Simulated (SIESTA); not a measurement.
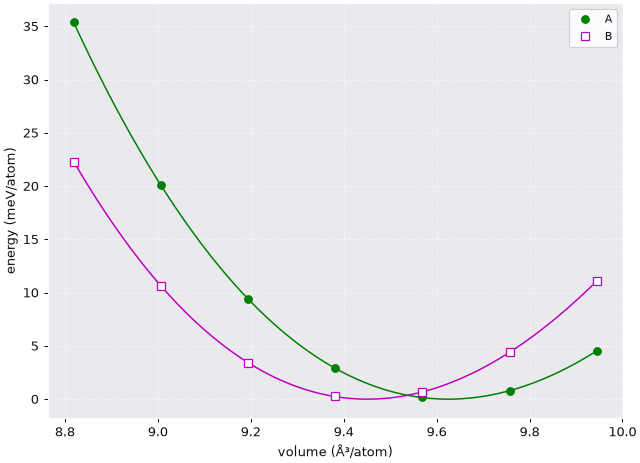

Plotted: energy against volume, with one curve for each functional, for MgO₂ (space group Pa-3). The labels are replaced by letters. In alphabetical order the cases are: PBEsol; PBEsol + D3(BJ).

Calculation (SIESTA 5.4.2): DFT in numerical atomic orbitals with pseudopotentials, no spin polarisation; energies at scaled volumes of the given cell, shape and fractions fixed, counted from the fit's minimum, third-order Birch-Murnaghan fit. All runs: no spin polarisation.

```
       setting                                                                     value
   occupations                                                               Fermi–Dirac
smearing width                                                                   0.05 eV
    potentials  PseudoDojo 0.4 standard, converted to PSML, two zetas on semicore shells
```

Which letter stands for which functional?

A: PBEsol; B: PBEsol + D3(BJ).

Limits of the calculation: mulliken charges mean little with such far-reaching orbitals; the atomic fractions, and in a volume scan the shape, are frozen while scaling, which makes layered, chain and framework solids too stiff.

Cost: 16 timed runs behind this (inputs of 12 atoms) needed 1.9 to 20 min of wall time each (median 2.6 min), on one thread of AMD EPYC 7R43 (Zen 3) or Arm Neoverse V1. Of these: PBEsol single point (7 runs), 1.9 to 2.3 min each; PBEsol+D3(BJ) equation of state, 20 min. The times give a sense of scale, and aren't a controlled comparison. The hosts were shared with other jobs.
